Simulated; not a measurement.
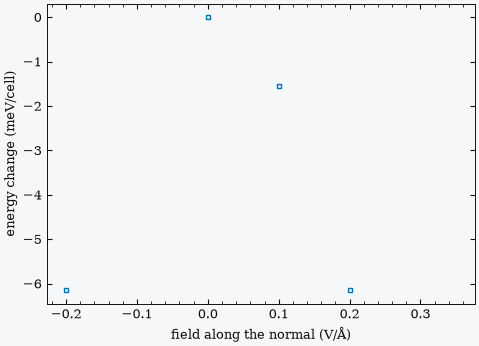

The picture above shows the energy change against field along the normal for SnS₂ (a slab or sheet, periodic in two directions).

Starting cell:
```xyz
3
Lattice="3.6646 0.0000 0.0000 -1.8323 3.1737 0.0000 0.0000 0.0000 31.9155" Properties=species:S:1:pos:R:3 pbc="T T T"
S     0.0000    0.0000   14.4741
Sn    0.0000    2.1158   15.9582
S     1.8323    1.0579   17.4424
```

Calculation: a free-standing sheet in an external electric field along +c, atoms held, the sheet is isolated along c, plane waves with PAW datasets, Γ-centred k mesh. Level: PBE with D3(BJ), no spin polarisation.

wave cutoff 420 eV; k mesh 9×9×1; occupations Gaussian; smearing width 0.02 eV; cell kind slab; boundary isolated.

The point at field along the normal 0.35 V/Å is left out of the plot. What does the calculation give there?

| field along the normal (V/Å) | energy change (meV/cell) |
| --- | --- |
| 0.35 | −18.84 |

Limits of the calculation: odd k mesh can miss points on the zone edge; xc potential rough in thin density.

Run times: 4 timed runs behind this (PBE+D3(BJ) single point; inputs of 3 atoms) needed 11 to 13 s of wall time each, on one thread (processor not recorded). Launch command: `dft run input.yaml --threads 1 --pin off --max-ram 3072MiB --backend cpu --events-out ev --progress --plain --runs-dir out`. The program was a development build.
